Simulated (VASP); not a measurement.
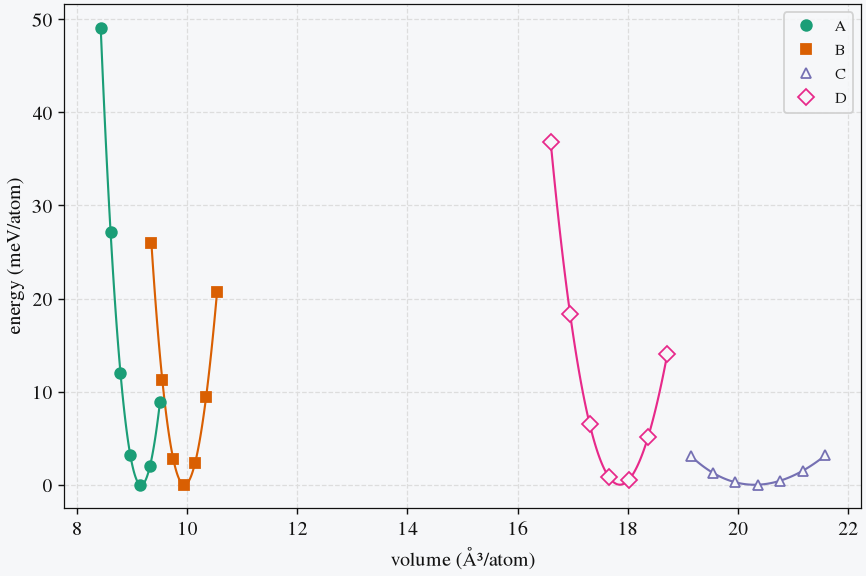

Plotted: energy against volume, with one curve for each compound, for AlN, BN, Li and TiAs (all in space group P6_3/mmc (No. 194)). The labels are replaced by letters.

Computed with VASP 6.6.1: plane-wave DFT, no spin polarisation; energies at scaled volumes of the given cell, shape and fractions fixed, counted from the fit's minimum, third-order Birch-Murnaghan fit. Level: PBE.

- occupations: Fermi–Dirac
- smearing width: 0.05 eV
- potentials: VASP PAW PBE potentials, recommended
- wave cutoff: 520 eV

Q: Which letter stands for which compound?

A: A: BN; B: AlN; C: Li; D: TiAs.

Keep in mind: the atomic fractions, and in a volume scan the shape, are frozen while scaling, which makes layered, chain and framework solids too stiff.

Time and hardware: 32 timed runs behind this (inputs of 4 atoms) took 12 s to 6.2 min of wall time each (median 36 s), on one MPI rank of various Intel Xeon processors. The hosts were shared, so the times are rough.
